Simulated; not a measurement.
# A series of single points on Ge

System: Ge (I4₁/amd, 2 atoms in the cell).
Method: DFT r2SCAN, scalar-relativistic, plane waves, PAW, no spin polarisation.

The 7 runs differ only in the geometry, by a strain of the cell at fixed fractional positions. Against run 4, the strain is εzz = η. The structure derives from an entry of the Crystallography Open Database.

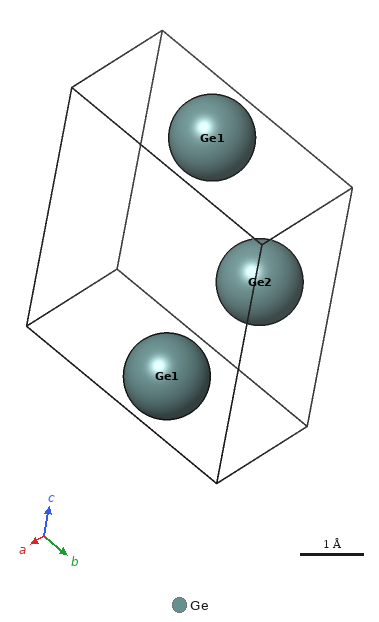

Figure 1. The structure of run 4 (spheres-only view of the reduced cell, seen slightly off an axis; atoms are numbered from 1 in the order of the input). An atom can appear more than once, as a periodic image.

## Input of run 4
```yaml
crystal:
  lattice:
    - [0.0, 2.837502687, 2.8516902004]
    - [2.837502687, 0.0, 2.8516902004]
    - [2.837502687, 2.837502687, 0.0]
  atoms:
    - { symbol: Ge, position: [0.5, 0.5, 0.5] }
    - { symbol: Ge, position: [0.75, 0.75, 0.75] }
basis:
  ecutwfc: 500
kpoints:
  mp_grid: { grid: [10, 10, 10] }
hamiltonian:
  xc: r2scan
scf:
  occupations: { method: gaussian, width: 0.03 }
output:
  forces: true
  stress: true
  eigenvalues: true
```

Command:
```bash
dft run input.yaml --threads 1 --pin off --max-ram 2560MiB --backend cpu --events-out ev --progress --plain --runs-dir out
```

Lattice vectors (Å) and fractional positions of run 4:
```
   0.000000    2.837503    2.851690
   2.837503    0.000000    2.851690
   2.837503    2.837503    0.000000
Ge  0.500000  0.500000  0.500000
Ge  0.750000  0.750000  0.750000
```

Run 6 differs from it as follows:
```diff
-    - [0.0, 2.837502687, 2.8516902004]
-    - [2.837502687, 0.0, 2.8516902004]
+    - [0.0, 2.837502687, 2.8800652273]
+    - [2.837502687, 0.0, 2.8800652273]
```

## Results, with one run withheld

```tsv
run	strain parameter η (%)	free energy per atom, from the lowest run given (meV)	pressure (GPa)	gap on the mesh (eV)
1	−2.4876	3.39	1.49	0.39
2	−1.9900	1.78	1.10	0.40
3	−1.4925	0.65	0.72	0.40
4	0.0000	0.00	−0.37	0.29
5	0.4975	0.68	−0.71	0.23
6	0.9950	?	?	?
7	1.4925	3.35	−1.36	0.11
```

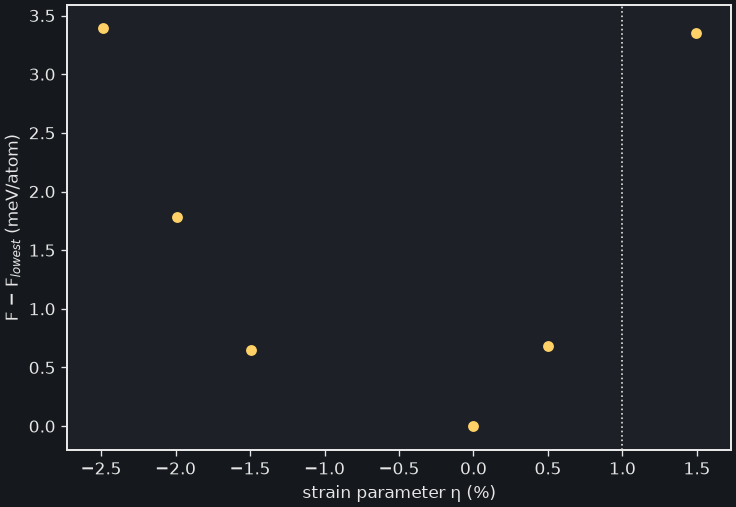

Figure 2. Free energy per atom of the runs given; the dotted line marks run 6.

Fit the runs given and predict run 6.

A cubic polynomial in the coordinate, fitted to the 6 runs given, misses them by under 0.01 meV per atom. With x = η + 0.6633, it reads F = −0.21636 − 0.27745 x + 0.91508 x² − 0.0088357 x³ (meV per atom). At run 6 it gives 1.80 meV per atom, and the run itself gives 1.80. The fit has its minimum at η = −0.5114 %. The gap on the mesh lies between 0.11 eV (run 7) and 0.40 eV (run 2); run 6 has 0.17 eV. These are gaps of this functional on this mesh, which can miss the band edges; they aren't the measured gap.

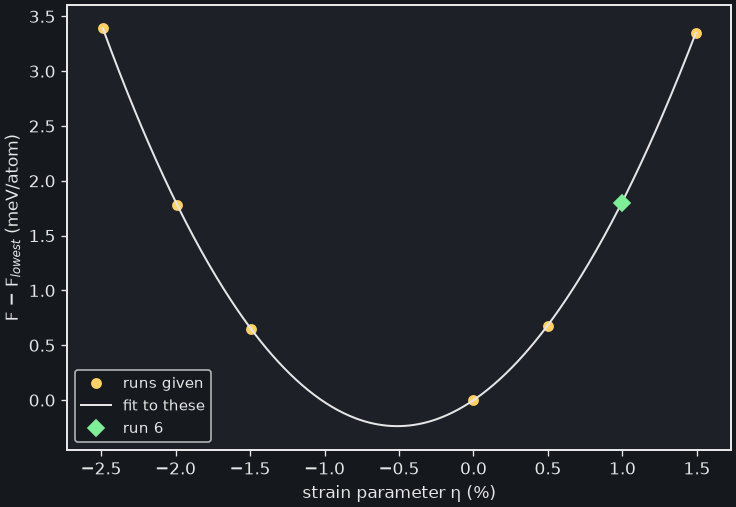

Figure 3. The fit and the withheld run.

## Output, shortened to warnings, some set-up lines, iterations and results (run 6)
```
Basis set: ecut = 500 eV, 1227 PW (Γ), exchange–correlation on 120×120×120 points (64 copies of the dense FFT grid, shifted against one another)
Symmetry: 16 space group operations
k-points: 102 of 1000
Initial density: superposition of atomic densities (neutral atoms: chi_scale 0, normalization atom), corrected by the library's trained network
[...]
SCF iter   1: F=—  HF=-8605.799456 eV  |F-HF|=—  |Δ(HF+E_count)|=         —  Δρ=6.22e-3  dr2=5.52e-3  dr2_τ=4.13e-3  ethr=1.77e-3  ⟨swp⟩=6.0  Hψ=8640  notcnv=0
SCF iter   2: F=—  HF=-8605.807541 eV  |F-HF|=—  |Δ(HF+E_count)|=   8.08e-3  Δρ=1.40e-3  dr2=4.73e-4  dr2_τ=1.94e-5  ethr=1.97e-5  ⟨swp⟩=2.0  Hψ=4488  notcnv=0
SCF iter   3: F=—  HF=-8605.807587 eV  |F-HF|=—  |Δ(HF+E_count)|=   4.61e-5  Δρ=9.55e-4  dr2=1.30e-4  dr2_τ=1.71e-6  ethr=1.69e-6  ⟨swp⟩=2.0  Hψ=2983  notcnv=0
SCF iter   4: F=—  HF=-8605.807634 eV  |F-HF|=—  |Δ(HF+E_count)|=   4.78e-5  Δρ=4.12e-5  dr2=2.12e-7  dr2_τ=1.52e-8  ethr=4.63e-7  ⟨swp⟩=2.1  Hψ=2104  notcnv=0
SCF iter   5: F=—  HF=-8605.807633 eV  |F-HF|=—  |Δ(HF+E_count)|=   1.44e-6  Δρ=5.14e-6  dr2=3.54e-9  dr2_τ=2.68e-10  ethr=7.58e-10  ⟨swp⟩=2.0  Hψ=3264  notcnv=0
SCF iter   6: F=-8605.807633 eV  HF=-8605.807633 eV  |F-HF|=6.00e-11  |Δ(HF+E_count)|=   6.61e-9  Δρ=1.30e-6  dr2=4.81e-10  dr2_τ=3.08e-11  ethr=1.26e-11  ⟨swp⟩=1.8  Hψ=5744  …
SCF 1 converged in 6 iterations: F = -8605.807633 eV  dr2 = 4.81e-10
SCF converged after 6 iterations
Free energy (F): -8605.807633 eV
Harris-Foulkes:  -8605.807633 eV  (|F-HF|=6.00e-11)
Internal energy: -8605.807633 eV  (E = F + TS)
E sigma→0 (E₀):  -8605.807633 eV
Entropy (-TS):   -0.000000 eV (-0.000 meV/atom)
Fermi energy:    8.188896 eV
--- Per-component energies (eV) ---
  E_band       = -325.391120
  E_kinetic    = 221.519232
  E_local      = -4978.232538  (includes V_loc(G=0)·N_el)
  E_nonlocal   = 839.747918
  E_hartree    = 2185.223885
  E_xc         = -137.960360
  E_vxc        = -135.485194  (∫ρ·V_xc dr)
  E_paw        = -4068.109194  (= ΣΔE_a)
  E_vpaw       = -651.013640  (= ΣTr[D̂ρ^β])
  E_aug_tail   = 0.000031  (compensation charges beyond the density's cutoff)
  E_vtau       = 7.623901  (kinetic-family band-sum trace: ∫τ·v_τ [+ j·A + Jᵃ·Aᵃ] dr)
  E_ewald      = -2665.825074
  E_core_change = -2.171532  (= ΣΔE_core)
  E_smearing   = -0.000000  (= −TS)
  E_closure    = 0.000000  (closes the sum)
  Σ components = -8605.807633   (vs F -8605.807633, Δ=0.00e0)
--- Forces (eV/Å), atoms counted from 1 ---
  atom   1  Ge     0.00000000    -0.00000000     0.00000000
  atom   2  Ge     0.00000000    -0.00000000     0.00000000
  max |Σ_I F_I| component: 3.47e-18 eV/Å
--- Stress (GPa, compression-positive) ---
       -0.626556       0.000000       0.000000
        0.000000      -0.626556       0.000000
        0.000000       0.000000      -1.874015
  P = ⅓ Tr σ = -1.0424 GPa (-10.424 kbar)
```

Timing: 7 timed runs behind this (r2SCAN single point; inputs of 2 atoms) needed 13 to 19 s of wall time each (median 16 s), on one thread of Intel Xeon at 2.5 GHz (Skylake/Cascade Lake). The hosts were shared, so the times are rough. The program was a development build.
